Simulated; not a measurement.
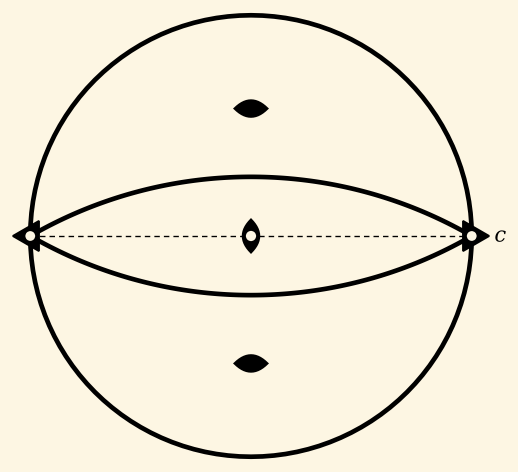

Stereographic projection: heavy lines are mirror planes (a heavy rim: a mirror in the plane of the page); lens, triangle, square and hexagon are 2-, 3-, 4- and 6-fold axes, a lens in an open square is −4, a triangle in an open hexagon −6; thin dashed diameters join the ends of axes that lie in the page; a small open circle marks inversion. The a axis points at the viewer. Computed from the symmetry operations of a computed or model structure of composition Te4Pt3.

Identify the point group and its elements.

Answer. -3m (D3d), order 12, trigonal system: one threefold axis, three twofold axes, three mirror planes, an inversion centre.

Which physical properties does it allow?

Answer. It is centrosymmetric, so neither piezoelectric nor pyroelectric; it is not chiral.

Timing: the r2SCAN+rVV10 relaxation behind this (7 atoms in its input) needed 3.7 min on 2 threads of AMD EPYC 7R13 (Zen 3), with a peak memory of 1.5 GiB. The host was shared, so the time is rough. The program was a development build.
